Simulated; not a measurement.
System: ZnCdSe2, space group P3m1 (No. 156), 4 atoms in the cell, relaxed with r2SCAN; a = 4.154 Å, c = 6.882 Å (hexagonal axes). Run without spin-orbit coupling: PBE, built-in PAW set, 12×12×4 k mesh, 420 eV cutoff, Fermi-Dirac smearing of 0.02 eV. Run with it: PBE, built-in PAW set, 12×12×4 k mesh, 420 eV cutoff, Fermi-Dirac smearing of 0.02 eV. Neither carries moments.

Without spin-orbit coupling the direct gap is 0.72 eV at Γ.

> What does spin-orbit coupling change near the gap?

Without it a twofold level lies 0.255 eV above a single one. The coupling mixes them into three pairs, the lower two 0.137 and 0.496 eV under the top one. The vertical gap goes from 0.72 to 0.59 eV at Γ. The smallest gap over all k points computed narrows from 0.72 eV (valence top at Γ, conduction bottom at Γ) to 0.59 eV.

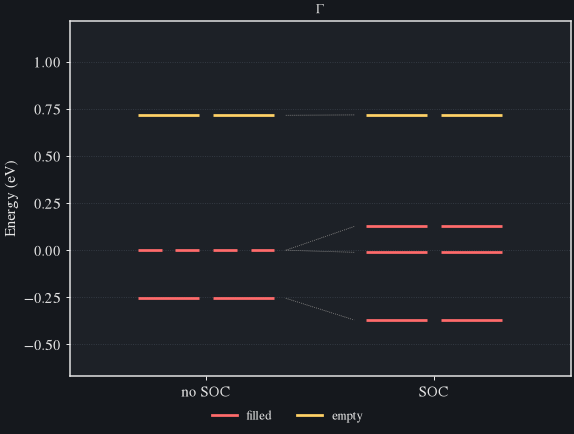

Levels at Γ, each bar one state with spin counted. Zero is the valence top without spin-orbit coupling, and the two sets are aligned on the mean of the six top valence states at Γ.

LDA, GGA and most meta-GGA functionals understate gaps. The cell comes from a database of computed structures, and whether it is the stable form of this composition wasn't checked.

Of two timed runs behind this (inputs of 4 atoms), the shorter needed 6.1 s of wall time and the longer 2.2 min, on 2 to 4 threads of Arm Neoverse V2. For example: PBE single point, 6.1 s on 4 threads. Launch command of the longer: `dft run input.yaml --threads 2 --pin off --max-ram 2211MiB --backend cpu --events-out ev --progress --plain --runs-dir out`. The hosts were shared, and the program was a development build.
